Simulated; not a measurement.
# Phonon calculation of Pt

- system: Pt (P6₃/mmc, 2 atoms in the cell)
- method: DFT LDA, scalar-relativistic, plane waves, PAW, no spin polarisation

The structure derives from a Materials Project entry. It belongs to a series of runs on one base structure; here: zone-centre phonons at 22 GPa. Figures and captions count atoms from 1; the log counts them from 0 in places.

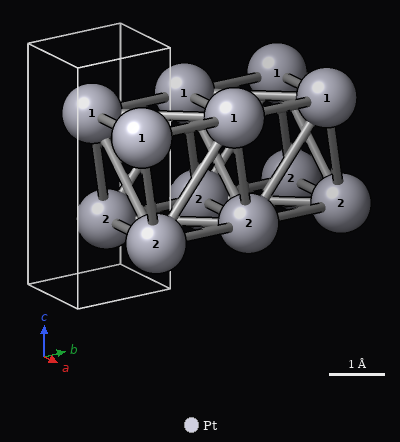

Figure 1. The input geometry (ball-and-stick view of the cell of the calculation, repeated 2 × 3 × 1, seen slightly off an axis; atoms are numbered from 1 in the order of the input).

**Input file**
```yaml
crystal:
  lattice:
    - [2.6693118967, 0.0, 0.0]
    - [-1.3346559484, 2.3116919132, 0.0]
    - [0.0, 0.0, 4.531502537]
  atoms:
    - { symbol: Pt, position: [0.6666666667, 0.3333333333, 0.75] }
    - { symbol: Pt, position: [0.3333333333, 0.6666666667, 0.25] }
basis:
  ecutwfc: 420
kpoints:
  mp_grid: { grid: [18, 18, 10] }
hamiltonian:
  xc: lda
scf:
  occupations: { method: fermi_dirac, width: 0.15 }
output:
  eigenvalues: true
phonons:
  method: dfpt
  eigenvectors: true
```

Run as:
```bash
dft run input.yaml --threads 1 --pin off --max-ram 3072MiB --backend cpu --events-out ev --progress --plain --runs-dir out
```

**Log**
```
zone centre: on kpoints.mp_grid the ground state, and the responses unless they are solved on pairs of k-points, stand on 546 of the mesh's 3240 k-points, reduced under 4 symmetry operations, with k and −k counted as one. Each operation leaves every solved displacement unchanged or reverses it
Engine: dft, x86_64-unknown-linux-gnu
Pseudopotentials: kind: paw
Pseudopotential: Pt, paw, valence charge 18, recommended cutoff 420 eV (normal), Pt.paw
Functional definition: SPW92
  exchange = slater_x
  correlation = pw_c
Crystal: 2 atoms, lattice volume = 27.962 Å³
Basis set: ecut = 420 eV, 549 PW (Γ), exchange–correlation on 36×36×64 points (8 copies of the dense FFT grid, shifted against one another)
Bands: 22, of which v1, the nominal top of the filled ones, is band 18 counted from 1 (17 counted from 0)
Symmetry: 24 space group operations
k-points: 546 of 3240 (irreducible under 4 space group operations, time reversal used)
Non-local potential: Pt, projectors of the file, l = 0: 3, l = 1: 2, l = 2: 2, l = 3: 1
PAW form: soft (Blöchl's): semilocal exchange-correlation on the pseudo side does not see the compensation charge
PAW frozen core: Pt, regenerated for the run's functional, and the local potential with it (the file was generated under x = pbe(κ = 0.804, μ = 0.2195149727645171), c = pbe(β = 0.06672455060314922))
PAW one-centre angular grid: Pt, 590 points (default); XC on 64 Gauss nodes
Initial density: superposition of atomic densities (neutral atoms: chi_scale 0, normalization atom), corrected by the library's trained network
Initial wavefunctions: pseudopotential atomic-orbital guess
Functional: x = slater, c = lda
SCF iter   1: F=—  HF=-24489.852604 eV  |F-HF|=—  |Δ(HF+E_count)|=         —  Δρ=8.29e-3  dr2=8.35e-3  ethr=1.77e-3  ⟨swp⟩=4.9  Hψ=47224  notcnv=0
preconditioner: auto → Kerker (q_TF=auto, 2.846 Å⁻¹)  [metal: Δε(μ)=0.008 eV  Ē_g=10.270 eV  σ=0.150 eV  W_gap=0.01  n_scr=10 (ndim 8)  ℏωp=31.4 eV  f_vac=0.000  D(μ)=2.96/eV (n_scr^D=36)]
SCF iter   2: F=—  HF=-24489.852687 eV  |F-HF|=—  |Δ(HF+E_count)|=   8.35e-5  Δρ=4.38e-3  dr2=2.20e-3  ethr=2.32e-5  ⟨swp⟩=2.0  Hψ=20004  notcnv=0
SCF iter   3: F=—  HF=-24489.852238 eV  |F-HF|=—  |Δ(HF+E_count)|=   4.49e-4  Δρ=4.44e-4  dr2=2.61e-5  ethr=6.11e-6  ⟨swp⟩=2.0  Hψ=16609  notcnv=0
SCF iter   4: F=—  HF=-24489.852240 eV  |F-HF|=—  |Δ(HF+E_count)|=   1.35e-6  Δρ=8.82e-5  dr2=1.60e-6  ethr=7.24e-8  ⟨swp⟩=2.4  Hψ=21118  notcnv=0
SCF iter   5: F=—  HF=-24489.852240 eV  |F-HF|=—  |Δ(HF+E_count)|=   1.30e-8  Δρ=1.79e-5  dr2=5.80e-8  ethr=4.45e-9  ⟨swp⟩=1.2  Hψ=13471  notcnv=0
SCF iter   6: F=—  HF=-24489.852240 eV  |F-HF|=—  |Δ(HF+E_count)|=   1.83e-8  Δρ=3.96e-6  dr2=2.39e-9  ethr=1.61e-10  ⟨swp⟩=2.5  Hψ=19044  notcnv=0
SCF iter   7: F=—  HF=-24489.852240 eV  |F-HF|=—  |Δ(HF+E_count)|=  3.42e-10  Δρ=7.29e-7  dr2=4.98e-11  ethr=6.65e-12  ⟨swp⟩=2.6  Hψ=19065  notcnv=0
SCF iter   8: F=-24489.852240 eV  HF=-24489.852240 eV  |F-HF|=1.09e-11  |Δ(HF+E_count)|=  1.09e-11  Δρ=1.33e-7  dr2=3.31e-12  ethr=1.00e-12  ⟨swp⟩=5.0  Hψ=50497  notcnv=0
SCF 1 converged in 8 iterations: F = -24489.852240 eV  dr2 = 3.31e-12
  greatest PAW one-centre occupation: 1.000 electrons in one spin orbital (limit 2), on the Pt atom at site 1 (counted from 0), in its partial waves of l = 0
```

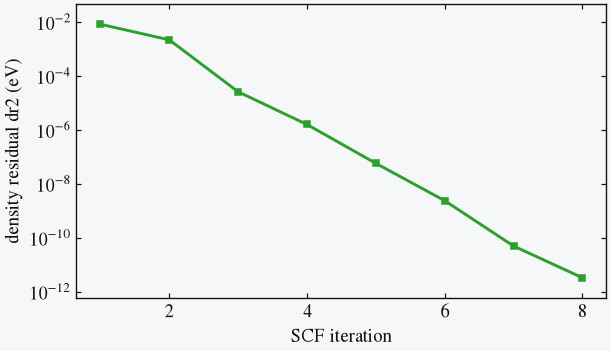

Figure 2. Convergence of the self-consistent field: density residual dr2 against the SCF iteration. The residual falls at every step.

```
DFPT response loops at Γ: preconditioner auto → Kerker (q_TF=auto, 2.846 Å⁻¹) (partly filled bands, converged f_vac=0.000); β = 1.00, the filter's whole step (`scf.mixing.beta` (0.50) is not read by the response loops under this deck's `scf.mixing.preconditioner`; to damp them name `kerker` or `kerker_dos`, under which they read `scf.mixing.beta`, and type it under 1.00, their step now; both keys bind the ground state too); Broyden in place of MSR1
SCF converged after 8 iterations
Free energy (F): -24489.852240 eV
Harris-Foulkes:  -24489.852240 eV  (|F-HF|=1.09e-11)
Internal energy: -24489.639933 eV  (E = F + TS)
E sigma→0 (E₀):  -24489.746086 eV
Entropy (-TS):   -0.212307 eV (-106.153 meV/atom)
Fermi energy:    25.483707 eV
--- Per-component energies (eV) ---
  E_band       = -196.074116
  E_kinetic    = 1284.142307
  E_local      = -2739.472882  (includes V_loc(G=0)·N_el)
  E_nonlocal   = 414.193360
  E_hartree    = 1022.612753
  E_xc         = -523.814097
  E_vxc        = -609.433560  (∫ρ·V_xc dr)
  E_paw        = -18356.017431  (= ΣΔE_a)
  E_vpaw       = -590.729261  (= ΣTr[D̂ρ^β])
  E_aug_tail   = 0.000332  (compensation charges beyond the density's cutoff)
  E_ewald      = -5592.212014
  E_core_change = 0.927739  (= ΣΔE_core)
  E_smearing   = -0.212307  (= −TS)
  E_closure    = 0.000000  (closes the sum)
  Σ components = -24489.852240   (vs F -24489.852240, Δ=0.00e0)
--- Band table (eV; the first three rows and the last of 546) ---
  k-point 0: bands = ["-73.4208", "-73.3811", "-27.7846", "-27.3455", "-27.3455", "-27.2740", "-27.2740", "-27.2208", "14.3122", "17.1490", "20.8110", "21.2931", "21.2931", "21.7912", "21.7912", "23.0575", "23.0575", "24.3252", "25.1670", "25.1670", "31.2282", "40.1991"]
  k-point 1: bands = ["-73.4198", "-73.3820", "-27.7712", "-27.3437", "-27.3437", "-27.2758", "-27.2758", "-27.2350", "14.4140", "17.1472", "20.7776", "21.2694", "21.2694", "21.7538", "21.7538", "23.1497", "23.1497", "23.8888", "25.1507", "25.1507", "31.8262", "39.9037"]
  k-point 2: bands = ["-73.4170", "-73.3849", "-27.7322", "-27.3387", "-27.3387", "-27.2808", "-27.2808", "-27.2762", "14.7106", "17.1246", "20.6906", "21.2218", "21.2218", "21.6532", "21.6532", "22.9221", "23.3957", "23.3957", "25.0908", "25.0908", "33.2841", "39.5149"]
  k-point 545: bands = ["-73.3622", "-73.3622", "-27.8059", "-27.8059", "-27.5673", "-27.5673", "-27.3640", "-27.3640", "18.6305", "18.6305", "20.0430", "20.0430", "21.1785", "21.1785", "22.5300", "22.5300", "25.5551", "25.5551", "28.6456", "28.6456", "35.0011", "35.0011"]
--- Phonons (Γ-DFPT): 2 representative perturbations + reference, on 546 of 3240 k-points (Σ response iterations 6) ---
  k mesh reduced under 4 symmetry operations, with k and −k counted as one. Each operation leaves every solved displacement unchanged or reverses it
  ASR residual: 4.612e-4 → 0.000e0 eV/Å²; symmetrization residual: 8.469e-10 eV/Å²
  ASR residual per site (eV/Å²): 4.61e-4 4.61e-4
  Γ frequencies (cm⁻¹): 0.00 0.00 0.00 49.93 49.93 220.54
  non-analytic LO–TO correction: not included (Born effective charges unavailable; polar crystals: no LO–TO splitting at Γ)
```

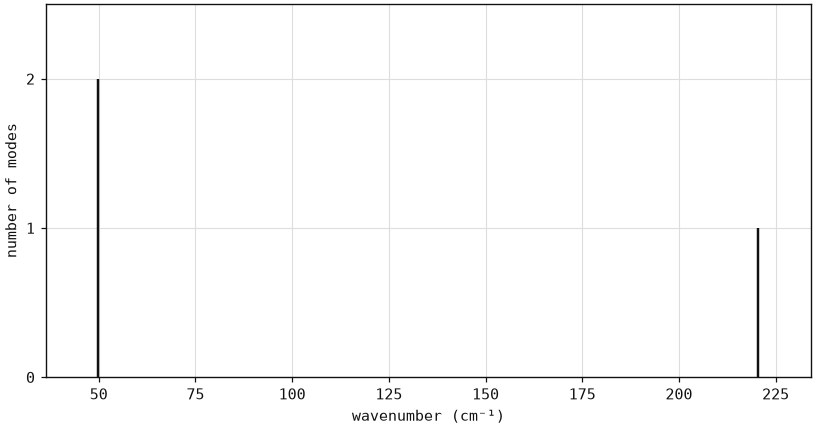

Figure 3. Optical phonons at the zone centre (no LO–TO term); neighbouring modes closer than 3 cm⁻¹ are counted in one stick. 3 modes from 50 to 221 cm⁻¹, none imaginary.

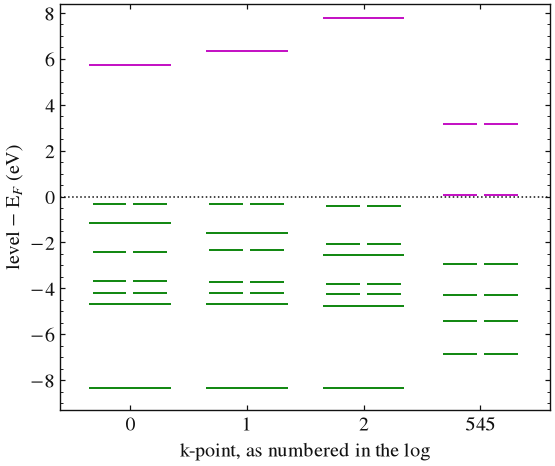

Figure 4. Kohn–Sham levels near the Fermi level (dotted) at the few k-points that the log prints; levels within 0.02 eV of each other stand side by side. The system is metallic on the full mesh.

**Summary**

| quantity | value |
| --- | --- |
| outcome | converged |
| space group (tolerance 0.01 Å) | P6₃/mmc (194) |
| electrons treated | 36 |
| free energy | −24489.8522 eV |
| Fermi energy | 25.484 eV |
| gap on the k-point mesh | none (metallic) |
| hardware | 1 thread of AMD EPYC (Zen 3), 32 GiB of memory available, shared host |
| wall time | 89 s |
| peak memory | 1.3 GiB |

**Notes**

Results are sensitive to the k-point mesh. Spin–orbit coupling is left out, which matters for Pt.
